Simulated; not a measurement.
System: Ni (space group P6_3/mmc).

How it was computed, with an electronic-structure code: all-electron LAPW DFT, collinear spins; energies at scaled volumes of the given cell, shape and fractions fixed, counted from the fit's minimum, third-order Birch-Murnaghan fit. All runs: collinear spin.

- k mesh: 12×12×7
- occupations: Fermi–Dirac
- smearing width: 0.05 eV
- potentials: all electron LAPW, scalar relativistic

Predict the pressure against volume, with one curve for each functional. The cases: r2SCAN; LDA.

The fitted equilibrium volumes, smallest first, are LDA 10.061, r2SCAN 10.549 Å³/atom. The fitted bulk moduli, smallest first, are r2SCAN 210.6, LDA 251.4 GPa. For r2SCAN, the pressure falls from 14.84 GPa at volume 9.93 Å³/atom to −10.84 GPa at 11.20 Å³/atom, and changes sign near 10.55 Å³/atom. For LDA, the pressure falls from 3.26 GPa at volume 9.93 Å³/atom to −20.79 GPa at 11.20 Å³/atom, and changes sign near 10.06 Å³/atom.

r2SCAN:
```
volume (Å³/atom)  pressure (GPa)
            9.93           14.84
           10.15            9.10
           10.36            4.04
           10.57           -0.40
           10.78           -4.29
           10.99           -7.74
           11.20          -10.84
```

LDA:
```
volume (Å³/atom)  pressure (GPa)
            9.93            3.26
           10.15           -2.07
           10.36           -6.79
           10.57          -10.96
           10.78          -14.65
           10.99          -17.91
           11.20          -20.79
```

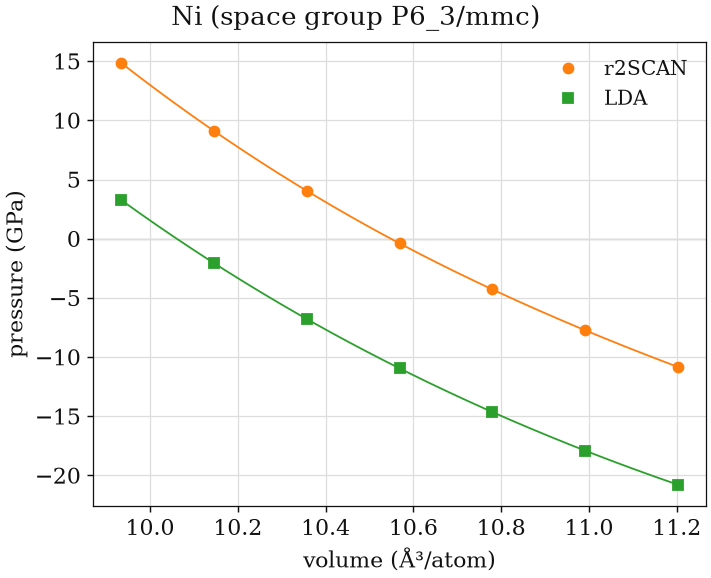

Note: the atomic fractions, and in a volume scan the shape, are frozen while scaling, which makes layered, chain and framework solids too stiff.

Wall time of the runs with 2 atoms in the input: LDA equation of state, 4.2 min; r2SCAN equation of state, 9.3 min. They ran on 2 threads of AMD EPYC 7R43 (Zen 3). This isn't a like-for-like benchmark. The hosts were shared, and the program was a development build.
